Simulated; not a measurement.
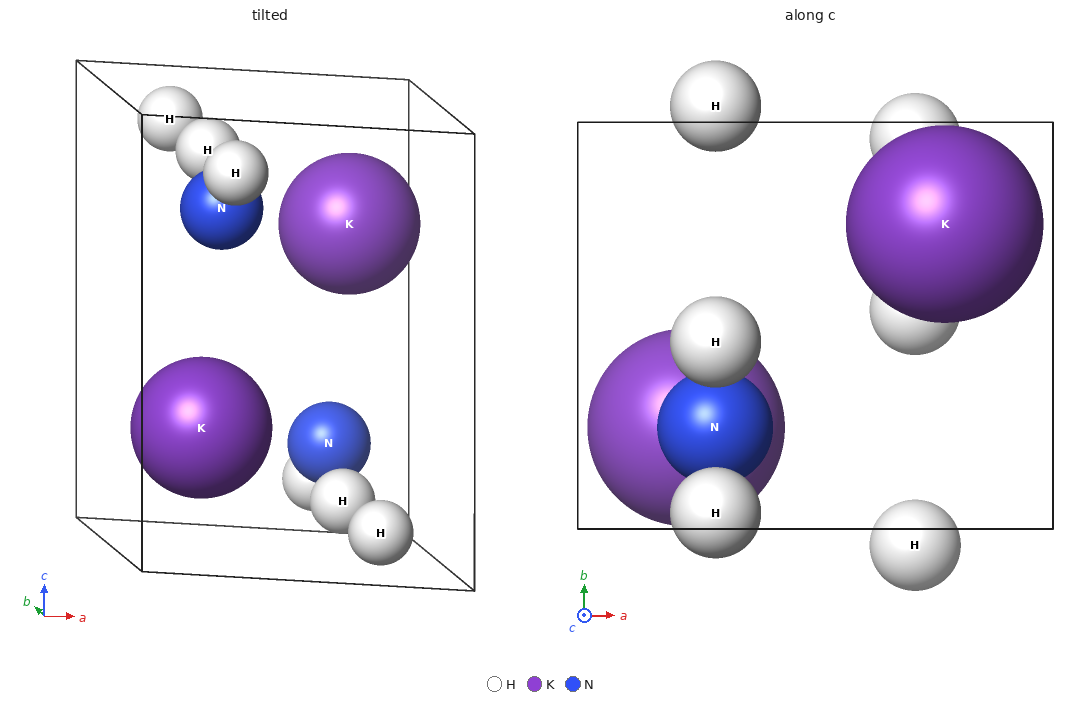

An orthographic spheres-only view of the structure, slightly off an axis and along the c axis. The edges of the conventional unit cell are marked. Cell: a = 4.64 Å, b = 3.95 Å, c = 6.29 Å, α = 90.00°, β = 95.80°, γ = 90.00°.

The model is a structure as deposited in the Crystallography Open Database, scaled to 103.4 % of the listed volume; its atoms and cell weren't optimised. It was the input of a calculation with the program.

**Describe the arrangement of the atoms.**

This is KH$_{2}$N. It is primitive monoclinic, space group P2_1/m (No. 11). Counting shared atoms by their share gives 2 K, 4 H, 2 N, or 8 atoms. Each H atom is coordinated by one N at about 1.0 Å. Each N is bonded to six K and two H (about 3.0 to 3.3 Å to K, 1.0 Å to H).

The numbers come from an electronic-structure code, DFT, PAW plane waves, r2SCAN, using 500 eV cutoff, a 6×7×4 k-point mesh, Gaussian smearing of 0.09 eV, no spin polarisation.

**How large a gap does the method give, if there is one?**

A semiconductor at this level, with a gap of 2.34 eV on the k-mesh.

**What charge does Bader's analysis assign to each element?**

K +0.84 e; H +0.26 e; N -1.35 e.

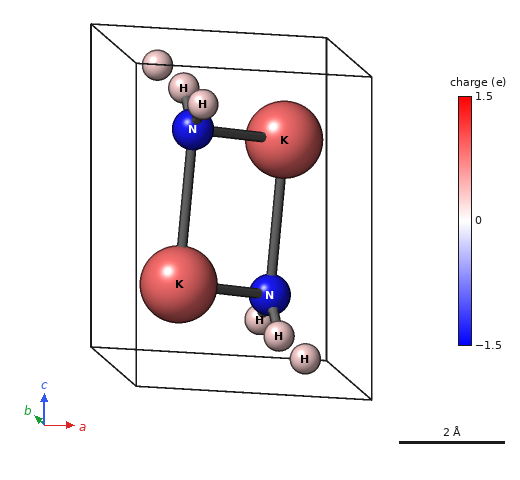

The atoms coloured by those charges. The run's cell of 8 atoms is drawn.

**Does the calculation find this structure at rest?**

No. The largest force is 1.04 eV/Å, on H. The pressure is -3.7 GPa, so the cell would contract. The stress isn't hydrostatic: its largest component is 6.3 GPa in size.

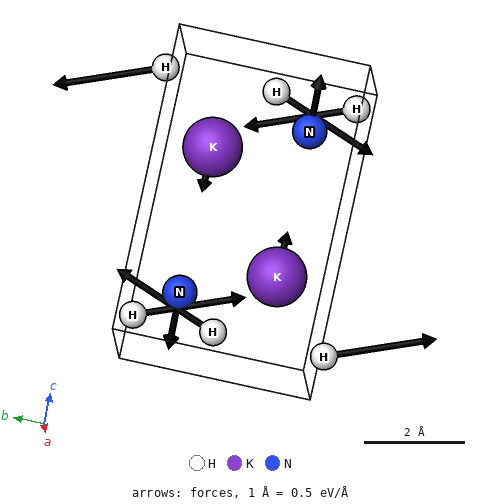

The forces as arrows. The run's cell of 8 atoms is drawn.

The run behind this (8 atoms in its input) needed 3.4 min of wall time on one thread (processor not recorded). The program was a development build.
